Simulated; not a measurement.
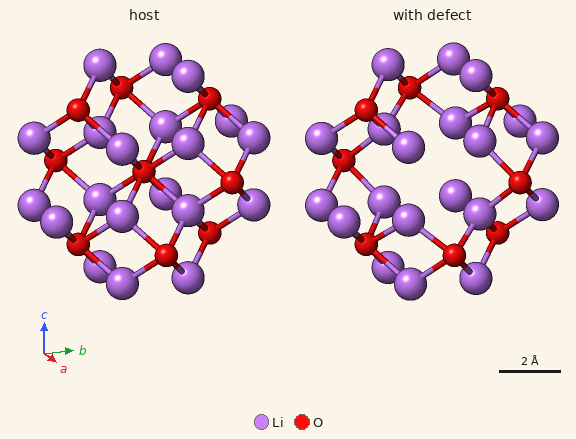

Left: perfect Li₂O. Right: the same region with one point defect, after relaxing the atoms in a supercell of 48 sites. Style: ball-and-stick. Shown: the atoms within 4.6 Å of one point, in a slice 4.2 Å thick across the line of sight, slightly off an axis.

Computed with DFT PBE, scalar-relativistic, plane waves, PAW. (plane-wave cutoff 420 eV; k-point mesh 2 × 2 × 2; occupations gaussian; smearing width 0.01 eV; mesh shifted by (0.5, 0.5, 0.5); collinear spin) The cell is small and the k-mesh coarse, so the numbers are rough. A uniform background neutralises the charged cell. The axes drawn are those of the host's conventional cell.

Which defect is it?

Answer. An oxygen atom is taken out (a vacancy).

The charge state of the cell is +1.

How does the lattice respond?

Answer. Around the empty O site the host had 8 Li at 2.00 Å; after relaxation the nearest atoms are 8 Li at 2.17 Å. Of the host's atoms, a lithium atom moves furthest from its site, by 0.17 Å. The cell's net moment is 1.00 μB.

Wall-clock times, where recorded: PBE single point (48 atoms), 5.1 s; PBE relaxation (47 atoms), 37 s. They ran on 4 threads of Arm Neoverse V1. The times give a sense of scale, and aren't a controlled comparison. The machines were shared, and the program was a development build.
